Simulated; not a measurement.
**Geometry relaxation, with input and output: TiO2 (part 2 of 2)**

Continued. System: TiO2 (I4₁/amd, 6 atoms in the cell). Method: DFT PBE, scalar-relativistic, plane waves, PAW, no spin polarisation; cutoff 420 eV, 10×10×10 k-mesh, Gaussian smearing of 0.02 eV. The structure derives from a Materials Project entry.

Geometry of the input (Å; fractional positions):
```
-1.8913  1.8913  4.8075
1.8913  -1.8913  4.8075
1.8913  1.8913  -4.8075
Ti 0.0000  0.0000  0.0000
Ti 0.7500  0.2500  0.5000
O  0.9572  0.4572  0.5000
O  0.2072  0.2072  -0.0000
O  0.5428  0.0428  0.5000
O  0.7928  0.7928  0.0000
```

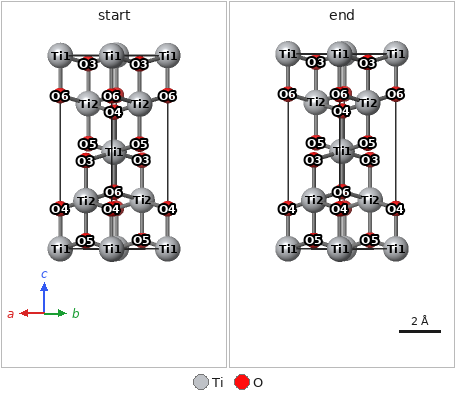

**Figure 1.** Before (left) and after (right) the relaxation, at one scale (ball-and-stick view of the cell 2 times as large as that of the calculation, set on its symmetry axes, seen at an oblique angle). Over 3 geometry steps the energy falls by 2.0 meV per atom. The largest force component goes from 0.048 to 0.0012 eV/Å. Pressure: 3.41 GPa at the start and 0.01 GPa at the end. The largest moves relative to the cell, 0.007 Å, are those of O3, O4, O5 and O6. Ti stays in place. The volume changes by +1.8 %, with a = b 3.783 → 3.799 Å (+0.4 %), c 9.615 → 9.698 Å (+0.9 %). Among the contacts that change: Ti1–O4 1.992 → 2.002 Å, Ti1–O3 1.936 → 1.946 Å. The space group stays I4_1/amd (No. 141). The energy change given includes the shifts at the re-selections in mid-walk, which come without any move. A last SCF at the same geometry on a re-selected plane-wave basis shifts the energy by next to nothing (0.0 meV per atom). (Atoms are counted from 1 in the order of the input.)

```
basis re-selected at this cell: Δ(F+E_penalty+E_count) = -2.488e-4 eV, ΔP = +0.004 GPa vs the last step (what re-selecting the basis moved, of the pressure what is left beyond the Pulay correction that the steps carried, after the strain that the cell walked since its last selection, with what the two solves' SCF thresholds leave and, on support functions, any second-order correction that the steps lacked; it is no measure of the basis error at this ecutwfc). This SCF's stress stands 4.27e-2 GPa from its target on what of the cell is left free (relax.cell.stress_tol is 5.00e-2 GPa) and its largest allowed force component is 1.21e-3 eV/Å (relax.f_tol is 5.00e-3 eV/Å): within both
SCF converged after 6 iterations
Free energy (F): -7277.499881 eV
Harris-Foulkes:  -7277.499881 eV  (|F-HF|=2.55e-11)
Internal energy: -7277.499881 eV  (E = F + TS)
E sigma→0 (E₀):  -7277.499881 eV
Fermi energy:    8.031777 eV
--- Per-component energies (eV) ---
  E_band       = -471.277998
  E_kinetic    = 1244.866128
  E_local      = -3616.079411  (includes V_loc(G=0)·N_el)
  E_nonlocal   = 196.372323
  E_hartree    = 1401.054516
  E_xc         = -492.101567
  E_vxc        = -623.122974  (∫ρ·V_xc dr)
  E_paw        = -2721.733817  (= ΣΔE_a)
  E_vpaw       = -475.433290  (= ΣTr[D̂ρ^β])
  E_aug_tail   = 0.010155  (compensation charges beyond the density's cutoff)
  E_ewald      = -3289.888207
  E_smearing   = -0.000000  (= −TS)
  E_closure    = -0.000000  (closes the sum)
  Σ components = -7277.499881   (vs F -7277.499881, Δ=0.00e0)
--- Forces (eV/Å), atoms counted from 1 ---
  atom   1  Ti     0.00000000     0.00000000    -0.00000000
  atom   2  Ti    -0.00000000     0.00000000     0.00000000
  atom   3  O     -0.00000000     0.00000000     0.00121002
  atom   4  O      0.00000000     0.00000000     0.00121002
  atom   5  O     -0.00000000     0.00000000    -0.00121002
  atom   6  O      0.00000000     0.00000000    -0.00121002
  max |Σ_I F_I| component: 1.86e-17 eV/Å
--- Stress (GPa, compression-positive) ---
       -0.006595      -0.000000       0.000000
       -0.000000      -0.006595      -0.000000
        0.000000      -0.000000       0.042668
  P = ⅓ Tr σ = 0.0098 GPa (0.098 kbar)
--- Band table (eV; the first three rows and the last of 102) ---
  k-point 0: bands = ["-49.4288", "-49.3770", "-25.8692", "-25.6527", "-25.6527", "-25.5907", "-25.5907", "-25.5140", "-10.5818", "-9.5620", "-9.4885", "-9.1078", "3.0921", "3.1959", "3.1959", "3.5992", "4.9839", "4.9839", "5.0111", "6.1820", "6.1820", "6.1906", "6.5542", "6.5542", "9.0993", "9.7675", "10.9560", "10.9560", "10.9616", "10.9616"]
  k-point 1: bands = ["-49.4272", "-49.3779", "-25.8680", "-25.6692", "-25.6585", "-25.6000", "-25.5911", "-25.5112", "-10.4896", "-9.5073", "-9.4498", "-9.0839", "2.9968", "3.0803", "3.0863", "3.6136", "4.7909", "5.0728", "5.1208", "5.9631", "5.9821", "6.0955", "6.2370", "6.6691", "9.5077", "9.8301", "10.5330", "10.7377", "10.7945", "10.9070"]
  k-point 2: bands = ["-49.4225", "-49.3806", "-25.8649", "-25.7089", "-25.6730", "-25.6245", "-25.5900", "-25.5091", "-10.2351", "-9.3698", "-9.3436", "-9.0234", "2.6289", "2.8478", "3.0395", "3.7096", "4.3879", "4.8723", "5.0807", "5.3417", "5.4058", "5.8482", "6.3823", "6.7739", "9.8654", "10.0888", "10.2570", "10.5613", "10.6013", "11.0310"]
  k-point 101: bands = ["-49.4030", "-49.4030", "-25.6945", "-25.6945", "-25.6732", "-25.6732", "-25.5700", "-25.5700", "-10.0368", "-10.0368", "-9.3555", "-9.3555", "3.2735", "3.2735", "3.3445", "3.3445", "5.0053", "5.0053", "5.6446", "5.6446", "5.7408", "5.7408", "6.8728", "6.8728", "9.4226", "9.4226", "10.6839", "10.6839", "11.2432", "11.2432"]
--- Relaxed structure (4 steps of the walk, 4 accepted, 2 SCFs on fresh bases) ---
  F+E_penalty+E_count = -7277.49988148 eV   max|allowed force component| = 1.210e-3 eV/Å   (the final SCF, on the basis selected at the relaxed cell)
  cell:  # Å, volume = 69.9883 Å³
    - [-1.8995999947340303, 1.8995999947340303, 4.848873191589154]
    - [1.8995999947340303, -1.8995999947340303, 4.848873191589154]
    - [1.8995999947340303, 1.8995999947340303, -4.848873191589154]
  atoms:
    - { symbol: Ti, position: [3.382838499522654e-20, 3.3828384995226613e-20, 8.416440900857841e-35] }
    - { symbol: Ti, position: [0.7499999999999999, 0.24999999999999997, 0.49999999999999983] }
    - { symbol: O, position: [0.9564814580776495, 0.45648145807764956, 0.49999999999999983] }
    - { symbol: O, position: [0.20648145807764945, 0.20648145807764945, -1.0053154877325137e-34] }
    - { symbol: O, position: [0.5435185419223504, 0.043518541922350495, 0.49999999999999994] }
    - { symbol: O, position: [0.7935185419223503, 0.7935185419223503, -3.7351049395268847e-35] }
```

## Trajectory as extended XYZ (Å, eV, eV/Å), 6 frames, from step=1 to step=6
```
6
Lattice="-1.8913 1.8913 4.8075 1.8913 -1.8913 4.8075 1.8913 1.8913 -4.8075" Properties=species:S:1:pos:R:3:forces:R:3 step=1 energy=-7277.48781 pressure_GPa=3.41
Ti    0.0000    0.0000    0.0000    0.0000   0.0000   0.0000
Ti    0.0000    1.8913    2.4038    0.0000   0.0000   0.0000
O     0.0000    1.8913    4.3955    0.0000   0.0000   0.0481
O     0.0000    0.0000    1.9918    0.0000   0.0000   0.0481
O     0.0000    1.8913    0.4120    0.0000   0.0000  -0.0481
O     0.0000    0.0000    7.6232    0.0000   0.0000  -0.0481
6
Lattice="-1.8974 1.8974 4.8313 1.8974 -1.8974 4.8313 1.8974 1.8974 -4.8313" Properties=species:S:1:pos:R:3:forces:R:3 step=2 energy=-7277.49501 pressure_GPa=0.98
Ti    0.0000    0.0000    0.0000    0.0000   0.0000   0.0000
Ti    0.0000    1.8974    2.4157    0.0000   0.0000   0.0000
O     0.0000    1.8974    4.4144    0.0000   0.0000   0.0081
O     0.0000    0.0000    1.9988    0.0000   0.0000   0.0081
O     0.0000    1.8974    0.4169    0.0000   0.0000  -0.0081
O     0.0000    0.0000    7.6639    0.0000   0.0000  -0.0081
6
Lattice="-1.8998 1.8998 4.8429 1.8998 -1.8998 4.8429 1.8998 1.8998 -4.8429" Properties=species:S:1:pos:R:3:forces:R:3 step=3 energy=-7277.49463 pressure_GPa=0.01
Ti    0.0000    0.0000    0.0000    0.0000   0.0000   0.0000
Ti    0.0000    1.8998    2.4214    0.0000   0.0000   0.0000
O     0.0000    1.8998    4.4230    0.0000   0.0000  -0.0026
O     0.0000    0.0000    2.0016    0.0000   0.0000  -0.0026
O     0.0000    1.8998    0.4198    0.0000   0.0000   0.0026
O     0.0000    0.0000    7.6842    0.0000   0.0000   0.0026
6
Lattice="-1.8998 1.8998 4.8429 1.8998 -1.8998 4.8429 1.8998 1.8998 -4.8429" Properties=species:S:1:pos:R:3:forces:R:3 step=4 energy=-7277.49987 pressure_GPa=0.15
Ti    0.0000    0.0000    0.0000    0.0000   0.0000   0.0000
Ti    0.0000    1.8998    2.4214    0.0000   0.0000   0.0000
O     0.0000    1.8998    4.4230    0.0000   0.0000  -0.0025
O     0.0000    0.0000    2.0016    0.0000   0.0000  -0.0025
O     0.0000    1.8998    0.4198    0.0000   0.0000   0.0025
O     0.0000    0.0000    7.6842    0.0000   0.0000   0.0025
6
Lattice="-1.8996 1.8996 4.8489 1.8996 -1.8996 4.8489 1.8996 1.8996 -4.8489" Properties=species:S:1:pos:R:3:forces:R:3 step=5 energy=-7277.49963 pressure_GPa=0.01
Ti    0.0000    0.0000    0.0000    0.0000   0.0000   0.0000
Ti    0.0000    1.8996    2.4244    0.0000   0.0000   0.0000
O     0.0000    1.8996    4.4268    0.0000   0.0000   0.0012
O     0.0000    0.0000    2.0024    0.0000   0.0000   0.0012
O     0.0000    1.8996    0.4220    0.0000   0.0000  -0.0012
O     0.0000    0.0000    7.6953    0.0000   0.0000  -0.0012
6
Lattice="-1.8996 1.8996 4.8489 1.8996 -1.8996 4.8489 1.8996 1.8996 -4.8489" Properties=species:S:1:pos:R:3:forces:R:3 step=6 energy=-7277.49988 pressure_GPa=0.01
Ti    0.0000    0.0000    0.0000    0.0000   0.0000   0.0000
Ti    0.0000    1.8996    2.4244    0.0000   0.0000   0.0000
O     0.0000    1.8996    4.4268    0.0000   0.0000   0.0012
O     0.0000    0.0000    2.0024    0.0000   0.0000   0.0012
O     0.0000    1.8996    0.4220    0.0000   0.0000  -0.0012
O     0.0000    0.0000    7.6953    0.0000   0.0000  -0.0012
```

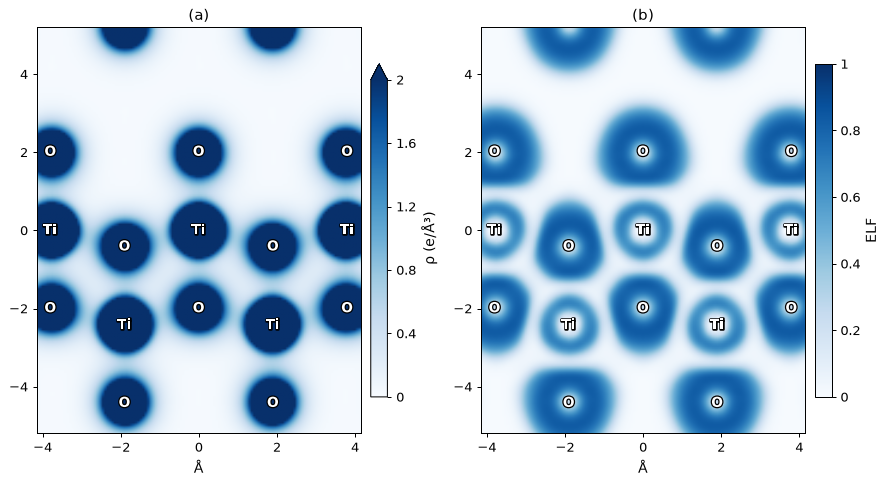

**Figure 2.** (a) valence pseudo-density; (b) electron localisation function on the (010) plane of the conventional cell. Atoms in the plane: Ti and O. Ti–O (1.95 Å): the density is about 0.72 e/Å³ at the midpoint; the ELF is about 0.20 at the midpoint. Ti–O (2.00 Å): the density is about 0.64 e/Å³ at the midpoint; the ELF is about 0.20 at the midpoint. Away from the nuclei the density in this plane falls to 0.02 e/Å³ at its lowest. The strong features right at Ti lie inside the PAW spheres (semicore, d or f shells) and say nothing about bonding. The plotted fields are those of the smooth pseudo-waves, so they aren't physical inside the PAW spheres.

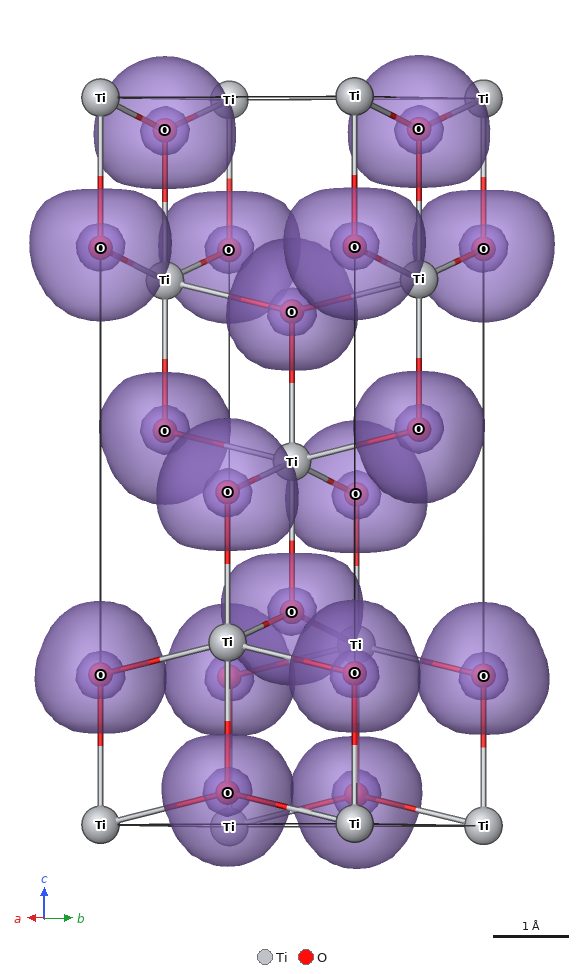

**Figure 3.** Isosurface of the electron localisation function at 0.65 (purple), seen at an oblique angle. Only the valence region is drawn (cores and ρ < 0.01 e/Å³ removed). Sticks mark near contacts. The outline is the cell set on symmetry axes. Profiles from the grid: Ti–O (1.95 Å): the ELF is about 0.20 at the midpoint. Ti–O (2.00 Å): the ELF is about 0.20 at the midpoint.

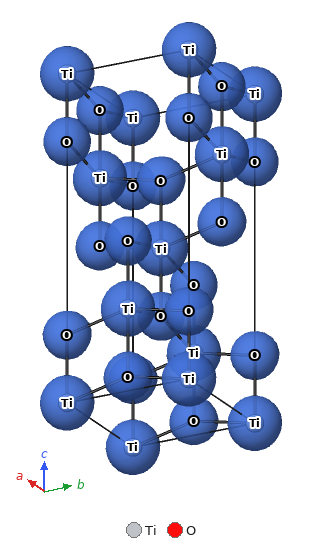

**Figure 4.** Isosurface of the valence pseudo-density at 1.5 e/Å³ (blue), seen at an oblique angle. Sticks mark near contacts. The outline is the cell set on symmetry axes. At this value the density breaks into separate islands; it holds about 65 % of the electrons treated as valence (semicore included). It is pinched off along the Ti–O (1.95 Å) and Ti–O (2.00 Å) contacts. On the grid the lowest density along these lines, outside the cores, is 0.72 e/Å³ (Ti–O, 1.95 Å) and 0.64 e/Å³ (Ti–O, 2.00 Å).

Timing: a run of the PBE cell relaxation behind this (6 atoms in its input) took 23 s on 4 threads of Intel Xeon Platinum 8488C (Sapphire Rapids), with a peak memory of 0.59 GiB. Launch command: `dft run input.yaml --threads 4 --pin off --max-ram 8192MiB --backend cpu --events-out ev --progress --plain --runs-dir out`. The host was shared, and the program was a development build.
